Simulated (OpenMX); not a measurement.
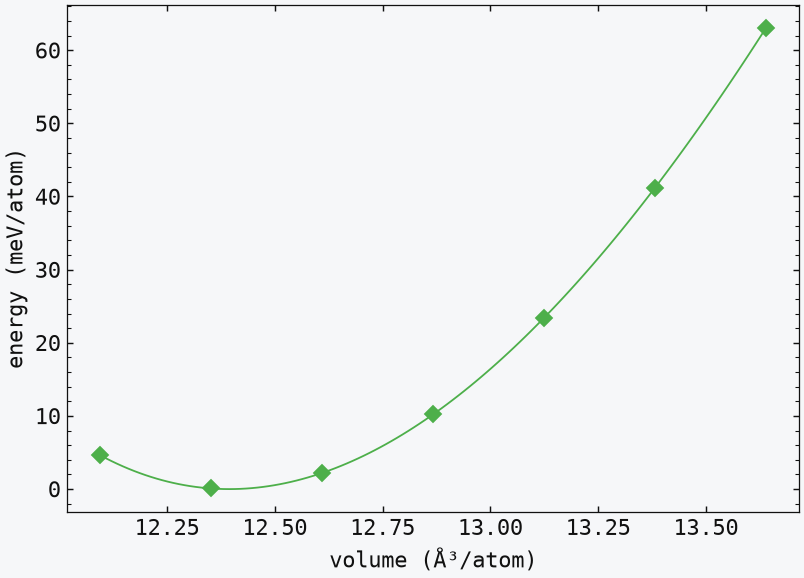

Calculation (OpenMX 3.8.5): DFT in numerical atomic orbitals with pseudopotentials, no spin polarisation; energies at scaled volumes of the given cell, shape and fractions fixed, counted from the fit's minimum, third-order Birch-Murnaghan fit. Level: LDA.

k mesh 7×7×7; occupations Fermi–Dirac; smearing width 0.05 eV; potentials OpenMX 2013 LDA set; program settings basis standard, basis files Ba Ba10.0-s3p2d2, basis files Ti Ti7.0-s3p2d2, basis files O O6.0-s2p2d1, grid cutoff 5442.28 eV.

Cell as given: a = 3.986 Å, b = 4.018 Å, c = 4.018 Å, α = 89.83°, β = 90.00°, γ = 90.00°; 5 atoms.

**Figure.** Energy against volume for BaTiO₃, space group Amm2 (No. 38).

A third-order Birch–Murnaghan fit gives V0 = 12.39 Å³/atom, B0 = 195 GPa and B′ = 5.0. The energy is 4.60 meV/atom at volume 12.10 Å³/atom and 63.05 meV/atom at 13.64 Å³/atom; the lowest computed point is at volume 12.35 Å³/atom (0.10 meV/atom).

Limits of the calculation: the atomic fractions, and in a volume scan the shape, are frozen while scaling, which makes layered, chain and framework solids too stiff.

Timing: 7 of the runs behind this (LDA single point; inputs of 5 atoms) took 6.6 to 8.4 min of wall time each (median 7.8 min), on one thread of AMD EPYC 7R43 (Zen 3). Launch command: `openmx BaTiO3.dat -nt 1 > BaTiO3.std`. The hosts were shared with other jobs.
